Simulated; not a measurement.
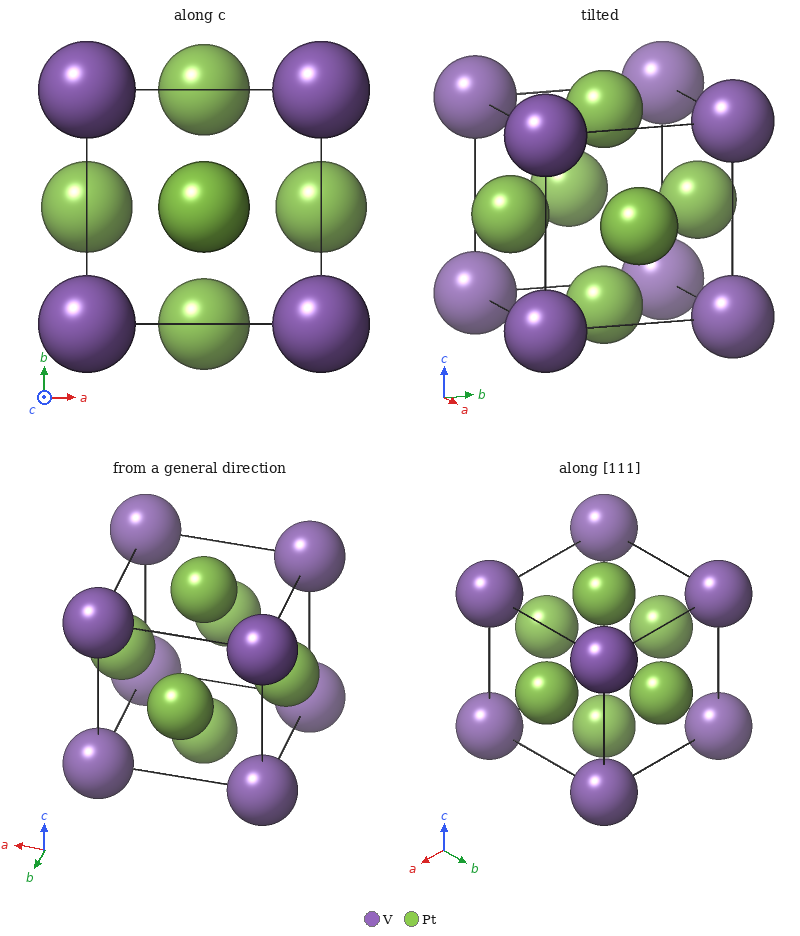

An orthographic spheres-only view of the structure, along the c axis, slightly off an axis, from a general direction and along [111]. The conventional unit cell is drawn as a box.

Q: What composition does the cell have?

A: VPt₃. The cell holds 1 V, 3 Pt, counting shared atoms by their share.

Q: What kind of lattice is this?

A: Primitive cubic.

Q: Give the space group.

A: Pm-3m (No. 221), with V on 1a and Pt on 3c.

Q: Give the prototype.

A: Cu₃Au (L1₂) type.

The model was built from a structure as deposited in the Crystallography Open Database. Earlier steps of the study may have refined or changed the cell and positions. The program was used for an electronic-structure calculation on it.

At this level of theory the cell isn't at rest (compressed, at 10 GPa), so its distances can differ from those at equilibrium, the more so the softer the solid.

Run time: the PBE single point behind this (4 atoms in its input) needed 11 s of wall time on one thread of Intel Xeon Platinum 8259CL (Skylake/Cascade Lake), with a peak memory of 0.43 GiB. The host was shared with other jobs. The program was a development build.
